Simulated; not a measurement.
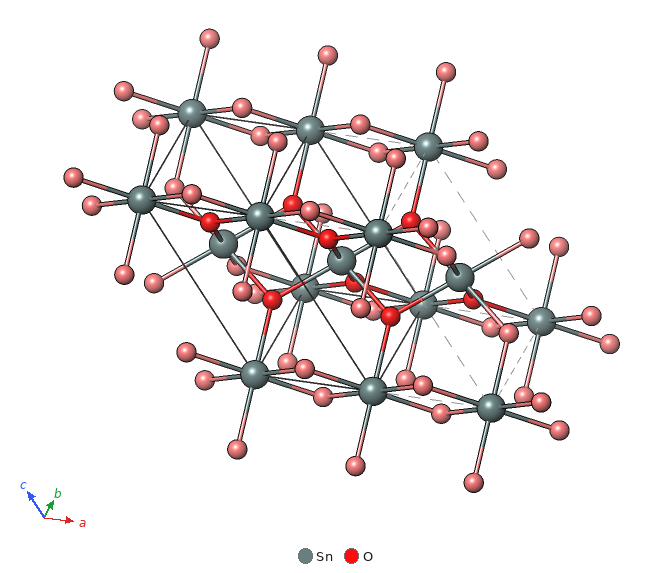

Ball-and-stick drawing of the structure, looking from a general direction. A block of 2×1×1 cells is shown, with one conventional unit cell in solid outline. The first bonded neighbours in the surrounding cells are also shown, in fainter colours.

SnO2, space group P2_1/c (No. 14), a = 3.21 Å, b = 4.77 Å, c = 5.67 Å, α = 90.00°, β = 122.79°, γ = 90.00°.

Calculation details: DFT PBEsol, scalar-relativistic, plane waves, PAW; a kinetic-energy cutoff of 420 eV, k-points about 0.24 Å⁻¹ apart, Gaussian smearing of 0.02 eV, no spin polarisation.

How large a gap does the method give, if there is one?

A semiconductor at this level, with a gap of 0.91 eV.

Which way would the volume go on relaxing?

The computed pressure is 0.0 GPa, close to zero. The stress isn't hydrostatic: its largest component is 2.7 GPa in size.

The initial geometry was a structure listed in the Materials Project. Later steps of the study changed the cell or its atoms. It was run through an electronic-structure code as a DFT input.

Timing: the run behind this (6 atoms in its input, 2 SCF iterations) needed 18 s of wall time on one thread (processor not recorded). The program was a development build.
